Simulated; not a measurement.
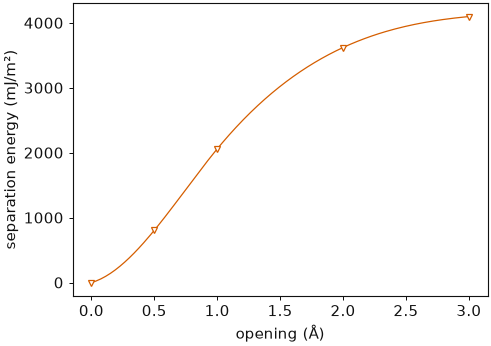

The picture above shows the separation energy against opening for ZrSi₂, space group Cmcm (No. 63).

Starting cell:
```
CELL_PARAMETERS angstrom
-3.70518 0.00000 0.00000
0.00000 0.00000 -3.67907
0.00000 -14.78803 0.00000
ATOMIC_POSITIONS crystal
Zr 0.00000 0.25000 0.71717
Zr 0.50000 0.25000 0.21717
Zr 0.00000 0.75000 0.92783
Zr 0.50000 0.75000 0.42783
Si 0.00000 0.25000 0.37560
Si 0.50000 0.25000 0.87560
Si 0.00000 0.75000 0.26940
Si 0.50000 0.75000 0.76940
Si 0.00000 0.25000 0.07281
Si 0.50000 0.25000 0.57281
Si 0.00000 0.75000 0.57219
Si 0.50000 0.75000 0.07219
```

How it was computed, with an electronic-structure code: rigid opening of a crystal across a plane by lengthening cell vector c along the normal, one cut a cell, unrelaxed, by plane-wave density functional theory with PAW datasets, free energies less that of the undisturbed cell; scalar-relativistic. Level: PBE, no spin polarisation.

wave cutoff 420 eV; k mesh 13×13×4; occupations Gaussian; smearing width 0.15 eV; k shift (0, 0, 0) (mesh steps); start relaxed; height of the cut 0 (fraction of cell vector c).

From this curve and the settings, what does the calculation give for the traction at the same points?

The traction goes from 0.00 GPa at opening 0.0 Å to 2.13 GPa at 3.0 Å, not monotonically, with a high of 24.90 GPa at 0.5 Å.

| opening (Å) | traction (GPa) |
| --- | --- |
| 0.0 | 0.00 |
| 0.5 | 24.90 |
| 1.0 | 23.10 |
| 2.0 | 8.72 |
| 3.0 | 2.13 |

Time and hardware: 5 of the runs behind this (PBE single point; inputs of 12 atoms) needed 69 s to 1.8 min of wall time each (median 80 s), on 2 threads of Intel Xeon at 2.7 GHz. Launch command: `dft run input.yaml --threads 2 --pin off --max-ram 5120MiB --backend cpu --events-out ev --progress --plain --runs-dir out`. The hosts were shared with other jobs. The program was a development build.
